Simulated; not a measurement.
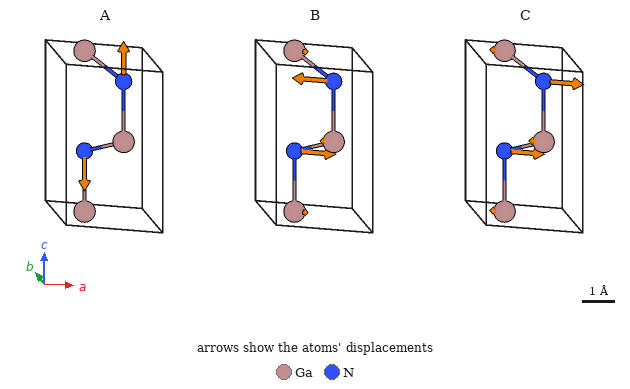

Modes of solid GaN, space group P6₃mc (No. 186), at the zone centre (one member of each degenerate set). The orange arrows are the displacements of the atoms (eigenvector over the root of the mass), of arbitrary overall length and sign. Style: ball-and-stick. Shown: the cell of the calculation, slightly off an axis.

Theory: DFT PBE, scalar-relativistic, plane waves, PAW.

Frequencies are those without the non-analytic (LO–TO) term.

Give the symmetry species and the selection rules of each.

Answer. A is B₁, silent by symmetry (neither infrared- nor Raman-active) (656 cm⁻¹). B is E₂, Raman-active by symmetry (532 cm⁻¹). C is E₁, infrared- and Raman-active by symmetry (524 cm⁻¹).

A run of the PBE phonon calculation behind this needed 42 s on 2 threads of Arm Neoverse V2, with a peak memory of 0.55 GiB. The host was shared, and the program was a development build.
